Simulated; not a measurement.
System: InBi (space group P4/nmm).

How it was computed, with an electronic-structure code: plane-wave DFT, no spin polarisation; energies at scaled volumes of the given cell, shape and fractions fixed, counted from the fit's minimum, third-order Birch-Murnaghan fit. All runs: no spin polarisation.

k mesh 6×6×6; occupations Fermi–Dirac; smearing width 0.05 eV; potentials built-in PAW.

Settings that differ: PBEsol: density cutoff 1680 eV, wave cutoff 420 eV; r2SCAN: density cutoff 2000 eV, wave cutoff 500 eV; PBE: density cutoff 1680 eV, wave cutoff 420 eV.

What does the calculation give for the pressure against volume, with one curve for each functional? The cases: PBEsol; r2SCAN; PBE.

The fitted equilibrium volumes, smallest first, are PBEsol 29.245, r2SCAN 30.264, PBE 31.010 Å³/atom. The fitted bulk moduli, smallest first, are PBE 42.6, r2SCAN 47.6, PBEsol 50.7 GPa. For PBEsol, the pressure falls from 2.53 GPa at volume 27.97 Å³/atom to −3.18 GPa at 31.54 Å³/atom, and changes sign near 29.25 Å³/atom. For r2SCAN, the pressure falls from 4.56 GPa at volume 27.97 Å³/atom to −1.78 GPa at 31.54 Å³/atom, and changes sign near 30.27 Å³/atom.

PBEsol:
| volume (Å³/atom) | pressure (GPa) |
| --- | --- |
| 27.97 | 2.53 |
| 28.56 | 1.27 |
| 29.16 | 0.15 |
| 29.75 | −0.84 |
| 30.35 | −1.71 |
| 30.94 | −2.49 |
| 31.54 | −3.18 |

r2SCAN:
| volume (Å³/atom) | pressure (GPa) |
| --- | --- |
| 27.97 | 4.56 |
| 28.56 | 3.17 |
| 29.16 | 1.94 |
| 29.75 | 0.85 |
| 30.35 | −0.13 |
| 30.94 | −1.00 |
| 31.54 | −1.78 |

PBE:
| volume (Å³/atom) | pressure (GPa) |
| --- | --- |
| 27.97 | 5.66 |
| 28.56 | 4.28 |
| 29.16 | 3.05 |
| 29.75 | 1.95 |
| 30.35 | 0.97 |
| 30.94 | 0.09 |
| 31.54 | −0.69 |

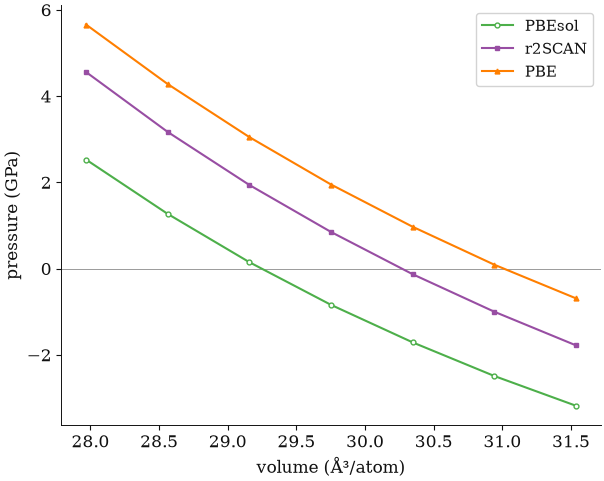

Caveats: spin-orbit coupling left out, heavy elements; the atomic fractions, and in a volume scan the shape, are frozen while scaling, which makes layered, chain and framework solids too stiff.

Wall time of the runs with 4 atoms in the input: PBE single point (7 runs), 2.2 to 2.4 s each; PBEsol single point (7 runs), 2.3 to 3 s each; r2SCAN single point (7 runs), 5 to 6.7 s each; PBE equation of state, 16 s; PBEsol equation of state, 18 s; r2SCAN equation of state, 39 s. They ran on 2 threads of Intel Xeon Platinum 8581C (Emerald Rapids). The times give a sense of scale, and aren't a controlled comparison. The hosts were shared with other jobs. The program was a development build.
